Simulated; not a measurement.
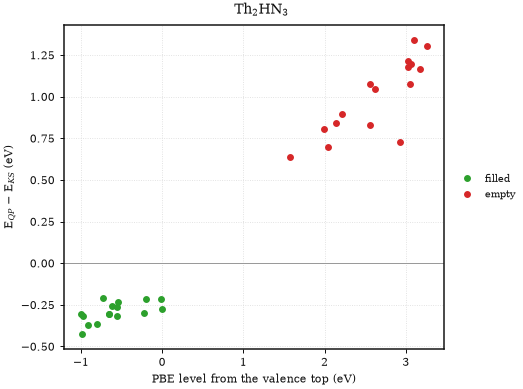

Quasiparticle corrections against the Kohn-Sham levels, at the k points for which they were computed.

Calculation on Th$_{2}$HN$_{3}$, space group P3m1, 6 atoms in the cell, Th2HN3 type.

Level of theory: G0W0 on DFT PBE, scalar-relativistic, plane waves, PAW, Godby-Needs plasmon pole, no spin polarisation, 4×4×2 k mesh.

By how much does GW open the gap?

The gap on the mesh goes from 1.58 eV in PBE to 2.45 eV, an opening of 0.87 eV.

Would a rigid shift of the empty bands (a scissor) do within 3 eV of the edges?

A rigid shift fails: within 3 eV of the edges the corrections spread by 0.2 eV among the filled and 0.7 eV among the empty levels.

How is the correction shared between the two band edges?

The valence top moves by −0.23 eV and the conduction bottom by +0.64 eV, and an edge changes its k point.

These values hold for 596 empty bands and a screening cutoff of 210 eV on this mesh, not for the basis limit. Spin-orbit coupling is left out, which matters for Th.

Cost: the run behind this (6 atoms in its input) took 3.5 min of wall time on 8 threads of Arm Neoverse V1, with a peak memory of 4 GiB. Command: `dft run input.yaml --threads 8 --pin off --max-ram 12288MiB --backend cpu --events-out ev --progress --plain --runs-dir out`. The host was shared, so the time is rough. The program was a development build.
